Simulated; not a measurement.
# TiSi (Cmmm) in the unnamed code: convergence with ecutfock ratio

Aim: find how far ecutfock ratio must go before the results for TiSi settle, at HSE06. This setting moves, with any that are tied to it; all else stays.

All numbers are computed with the unnamed code; they aren't measurements. Logs are shortened: lines on timing, memory, paths and dates and some standing lists are left out, and cuts for length are marked.

### Step 1. The structure

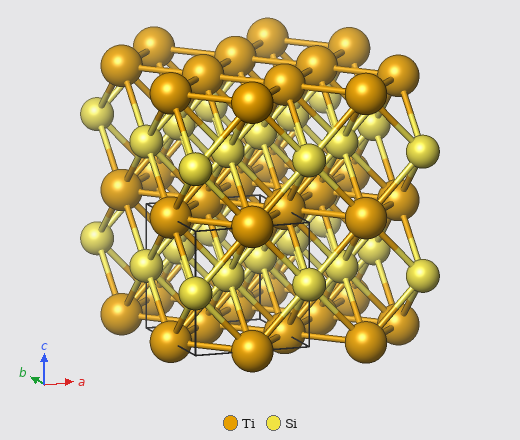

The structure, seen slightly off an axis (titanium amber, silicon yellow).

The cell comes from a database or a generator and needn't be the stable form of this composition.

### Step 2. With ecutfock ratio 1

File input.yaml:

```yaml
crystal:
  lattice:
    - [1.816178, -2.117624, 0.0]
    - [1.816178, 2.117624, 0.0]
    - [0.0, 0.0, 3.803934]
  atoms:
    - { symbol: Ti, position: [0.5, 0.5, 0.0] }
    - { symbol: Si, position: [0.0, 0.0, 0.5] }
hamiltonian:
  xc: hse06
  pseudopotentials: { kind: paw, source: jth }
kpoints:
  mp_grid: { grid: [5, 5, 4] }
scf:
  occupations: { method: fermi_dirac, width: 0.1 }
  exx: { ecutfock_ratio: 1 }
output:
  forces: true
  stress: true
  eigenvalues: true
```

Potentials or basis: JTH PAW.

Run with:

```sh
$ dft run input.yaml --threads 2 --pin off --max-ram 5632MiB --backend cpu --events-out ev --progress --plain --runs-dir out
```

Wall time 41 s (2 threads of Arm Neoverse V1, shared host); peak memory 2.5 GiB.

What came out:

```yaml
Free_energy: -3135.9824 eV
Pressure: -1.3 GPa
Band_gap_on_the_k_mesh: none (metal or under the smearing width)
```

### Step 3. With ecutfock ratio 2

input.yaml: that of step 2 with these lines changed.

```diff
@@ -15,3 +15,3 @@
   occupations: { method: fermi_dirac, width: 0.1 }
-  exx: { ecutfock_ratio: 1 }
+  exx: { ecutfock_ratio: 2 }
 output:
```

Potentials or basis: JTH PAW.

Run with:

```sh
$ dft run input.yaml --threads 2 --pin off --max-ram 5632MiB --backend cpu --events-out ev --progress --plain --runs-dir out
```

Wall time 67 s (2 threads of Arm Neoverse V1, shared host); peak memory 2.7 GiB.

What came out:

| Item | Value |
| --- | --- |
| Free energy | -3135.9824 eV |
| Pressure | -1.3 GPa |
| Band gap on the k mesh | none (metal or under the smearing width) |

### Step 4. With ecutfock ratio 3

input.yaml: that of step 3 with these lines changed.

```diff
@@ -15,3 +15,3 @@
   occupations: { method: fermi_dirac, width: 0.1 }
-  exx: { ecutfock_ratio: 2 }
+  exx: { ecutfock_ratio: 3 }
 output:
```

Run with:

```sh
$ dft run input.yaml --threads 2 --pin off --max-ram 5632MiB --backend cpu --events-out ev --progress --plain --runs-dir out
```

Run time: 74 s. Hardware: 2 threads of Arm Neoverse V1, shared host; peak memory 3 GiB.

The run converged. Its results:

```
Free energy            : -3135.9824 eV
Pressure               : -1.3 GPa
Band gap on the k mesh : none (metal or under the smearing width)
```

### Step 5. With ecutfock ratio 4

input.yaml: that of step 4 with these lines changed.

```diff
@@ -15,3 +15,3 @@
   occupations: { method: fermi_dirac, width: 0.1 }
-  exx: { ecutfock_ratio: 3 }
+  exx: { ecutfock_ratio: 4 }
 output:
```

Potentials or basis: JTH PAW.

Run with:

```sh
$ dft run input.yaml --threads 2 --pin off --max-ram 5632MiB --backend cpu --events-out ev --progress --plain --runs-dir out
```

Log:

```text
Warning: the checks of this Ti dataset prove no rule for summing its radial tables, as where they were carried onto another mesh than they were made on, and Gregory's rule is taken, under which a leading mesh point left out moves its sums only by what lay on the interval it spanned. That does not make them correct, and they differ from Quantum ESPRESSO's on this file; a re-export a fraction of a mesh step off can move them. hamiltonian.pseudopotentials.radial_quadrature: simpson_from_first_knot sums it by `pw.x`'s rule; on a PAW file no value gives `pw.x`'s numbers. What more to know: hamiltonian.pseudopotentials.radial_quadrature, in the input reference
Warning: the checks of this Si dataset prove no rule for summing its radial tables, as where they were carried onto another mesh than they were made on, and Gregory's rule is taken, under which a leading mesh point left out moves its sums only by what lay on the interval it spanned. That does not make them correct, and they differ from Quantum ESPRESSO's on this file; a re-export a fraction of a mesh step off can move them. hamiltonian.pseudopotentials.radial_quadrature: simpson_from_first_knot sums it by `pw.x`'s rule; on a PAW file no value gives `pw.x`'s numbers. What more to know: hamiltonian.pseudopotentials.radial_quadrature, in the input reference
Warning: output.stress: scf.convergence.dr2_threshold = 1e-7 eV (the SCF's general default) is looser than the 2e-10 eV advised for a printed stress (1e-10 eV for each atom of the cell: 2). What an SCF threshold leaves in a stress goes as its square root, and in the free energy as the threshold itself, and one threshold admits the most on a small cell: of the crystals measured, under no hybrid functional and no lock of the moments, on runs that ended without the residual-converged pass, on stresses that held no estimate of that error, the worst erred by over 100 MPa in a component at 1e-7 eV an atom and by under 5 at 1e-10. Set scf.convergence.dr2_threshold to 2e-10 eV or tighter. The threshold is an SCF's pass mark: one that does not reach it within its budget of iterations ends unconverged, or closes short of it on a stop that the run arms, and scf.convergence.dr2_threshold's page says what that costs each kind of run
Warning: output.stress: scf.exx.energy_threshold = 1e-6 eV is looser than the 2e-8 eV advised for a stress under a hybrid functional (1e-8 eV for each atom of the cell: 2). Every SCF of the exchange loop can meet its threshold on dr2 while the loop round them stops early: no threshold on dr2 bounds what that leaves in the stress. Set scf.exx.energy_threshold to 2e-8 eV or tighter. The threshold is the loop's pass mark: a loop that does not reach it within its budget of cycles ends unconverged, and scf.exx.energy_threshold's page has the law
settings of this run that can trade accuracy for cost: scf.exx.ecutfock_ratio: 1 (norm-conserving) | under the files' recommended ratio and basis.ecutrho_ratio (paw). Do not mix this run's numbers with those of runs without the same settings; the input reference describes each key
Warning: RAYON_NUM_THREADS=2 ignored (pool sized by the plan → 2); use --threads N
Engine: dft, aarch64-unknown-linux-gnu
Pseudopotentials: kind: paw
Pseudopotential: Ti, paw, valence charge 12, recommended cutoff 1230 eV (normal), Ti.paw
Pseudopotential: Si, paw, valence charge 4, recommended cutoff 390 eV (normal), Si.paw
Functional definition: HSE06
  parameter a = 0.25
  parameter omega = 0.11/bohr
  exchange = pbe_x - a*pbe_x_sr(omega) + a*exact_x_sr(omega)
  correlation = pbe_c
Crystal: 2 atoms, lattice volume = 29.260 Å³
Basis set: ecut = 1230 eV, 2867 PW (Γ), exchange–correlation on 80×80×108 points (8 copies of the dense FFT grid, shifted against one another)
Bands: 12, of which v1, the nominal top of the filled ones, is band 8 counted from 1 (7 counted from 0)
Symmetry: 8 space group operations
Space group: Cmmm (ITA 65), of the structure as read, at distance tolerance 3.1e-5 Å
k-points: 27 of 100
Non-local potential: Ti, projectors of the file, l = 0: 2, l = 1: 2, l = 2: 2
Non-local potential: Si, projectors of the file, l = 0: 2, l = 1: 2
PAW form: soft (Blöchl's): semilocal exchange-correlation on the pseudo side does not see the compensation charge
PAW frozen core: Ti, regenerated for the run's functional, and the local potential with it (the file was generated under x = pbe(κ = 0.804, μ = 0.2195149727645171), c = pbe(β = 0.06672455060314922))
PAW frozen core: Si, regenerated for the run's functional, and the local potential with it (the file was generated under x = pbe(κ = 0.804, μ = 0.2195149727645171), c = pbe(β = 0.06672455060314922))
PAW one-centre angular grid: Ti, 590 points (default); XC on 96 Gauss nodes
PAW one-centre angular grid: Si, 110 points (default); XC on 97 of its mesh's 825 points in the sphere
Initial density: superposition of atomic densities (chi_scale 0.1, normalization cell, long waves kept (reshape's long-wave potential 0.00 eV rms))
Initial wavefunctions: pseudopotential atomic-orbital guess
Functional: x = pbe(κ = 0.804, μ = 0.2195149727645171), c = pbe(β = 0.06672455060314922), warm-up for x = pbe(κ = 0.804, μ = 0.2195149727645171) + 0.25 (exact − pbe) at short range (hse, ω = 0.20786987370883472 Å⁻¹), c = pbe(β = 0.06672455060314922); HSE06 as pw.x's `hse` composes it (authors' and Libxc's form: `xc: wpbeh`)
[... 41 lines left out ...]
  Residual-converged pass: ⟨swp⟩=5.0  Hψ=938  notcnv=0  max |occ|·‖R‖ = 2.3e-6 eV (tolerance 2.4e-6 eV)  dr2=1.44e-9  dr2_onsite=2.51e-10  max |Δocc| = 1.5e-9
hybrid outer 2: dexx = +1.250e-6 eV, tail = 2.51e-8 eV, Δε = 2.82e-3 eV (about 8.33e-5 eV left of the loop's levels)
hybrid SCF converged: 2 outer / 13 inner (+9 warm-up), last move |dexx| = 1.25e-6 eV, tail = 2.51e-8 eV
Stability not checked: this state was not tested for a lower state beside it, because the functional holds exact exchange (a hybrid, or Hartree-Fock), whose exchange loop this test does not read (fock_operator; see scf.lower_state_search)
Free energy (F): -3135.982361 eV
Frozen-core exchange: fock
Harris-Foulkes:  -3135.982361 eV  (|F-HF|=1.35e-10)
Internal energy: -3135.940225 eV  (E = F + TS)
E sigma→0 (E₀):  -3135.961293 eV
Entropy (-TS):   -0.042136 eV (-21.068 meV/atom)
Fermi energy:    13.479641 eV
--- Per-component energies (eV) ---
  E_band       = -159.429719
  E_kinetic    = 255.051686
  E_local      = -1005.077523  (includes V_loc(G=0)·N_el)
  E_nonlocal   = 144.442456
  E_hartree    = 385.618036
  E_xc         = -125.320242
  E_vxc        = -118.823313  (∫ρ·V_xc dr)
  E_exx        = -45.230144  (= α·E_x^exact, valence–valence)
  E_paw        = -1519.654475  (= ΣΔE_a)
  E_vpaw       = -115.798766  (= ΣTr[D̂ρ^β])
  E_aug_tail   = -0.000001  (compensation charges beyond the density's cutoff)
  E_ewald      = -1225.537457
  E_core_change = -0.232575  (= ΣΔE_core)
  E_smearing   = -0.042136  (= −TS)
  E_closure    = 0.000013  (closes the sum)
  Σ components = -3135.982361   (vs F -3135.982361, Δ=0.00e0)
--- Forces (eV/Å), atoms counted from 1 ---
  atom   1  Ti     0.00000000     0.00000000     0.00000000
  atom   2  Si     0.00000000     0.00000000     0.00000000
  max |Σ_I F_I| component: 6.31e-30 eV/Å
--- Stress (GPa, compression-positive) ---
       -1.273265       0.000000       0.000000
        0.000000       1.364215       0.000000
        0.000000       0.000000      -4.017589
  P = ⅓ Tr σ = -1.3089 GPa (-13.089 kbar)
--- Band table (eV; the first three rows and the last of 27) ---
  k-point 0: bands = ["-47.9347", "-22.7587", "-22.2846", "-22.1615", "0.2034", "10.7404", "11.3783", "11.8336", "15.8589", "16.8540", "17.5819", "19.3172"]
  k-point 1: bands = ["-47.9336", "-22.7847", "-22.2838", "-22.1616", "0.8273", "7.8326", "12.0042", "13.5386", "15.0429", "16.3843", "17.6355", "21.0013"]
  k-point 2: bands = ["-47.9326", "-22.8110", "-22.2830", "-22.1617", "1.7408", "5.9336", "12.1894", "14.4959", "14.5447", "16.0337", "17.6955", "21.2051"]
  k-point 26: bands = ["-47.8028", "-22.7274", "-22.6546", "-22.6520", "6.2573", "9.2685", "9.9397", "12.2810", "15.2586", "16.1121", "16.2620", "16.8107"]
settings of this run that can trade accuracy for cost: scf.exx.ecutfock_ratio: 1 (norm-conserving) | under the files' recommended ratio and basis.ecutrho_ratio (paw). Do not mix this run's numbers with those of runs without the same settings; the input reference describes each key
```

Run time: 73 s. Hardware: 2 threads of Arm Neoverse V1, shared host; peak memory 3 GiB.

What came out:

```yaml
Free_energy: -3135.9824 eV
Pressure: -1.3 GPa
Band_gap_on_the_k_mesh: none (metal or under the smearing width)
```

### Step 6. The series at a glance

```tsv
ecutfock ratio	energy less the tightest run, at zero smearing (meV/atom)	SCF cycles	CPU time (s)	peak memory (GiB)
1	0.00	22	80	2.5
2	0.00	22	130	2.7
3	0.00	22	140	3
4	0.00	22	140	3
```

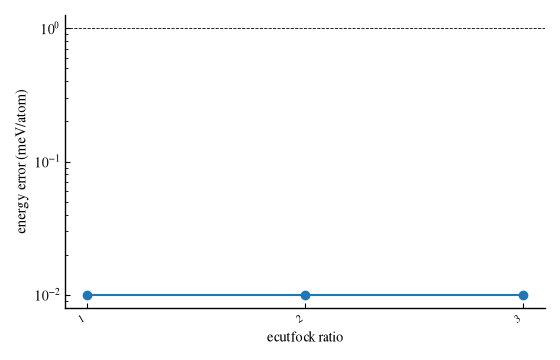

Size of the energy error against the tightest run, which is left out; errors under 0.01 meV/atom are drawn at 0.01, and the dashed line marks 1 meV/atom.

Against the tightest run, the energy stays within 1 meV/atom from 1 on. The tightest run that finished is the yardstick and may itself not be fully converged.

Caveats: all runs use coarse meshes; the thresholds are loose for stress.
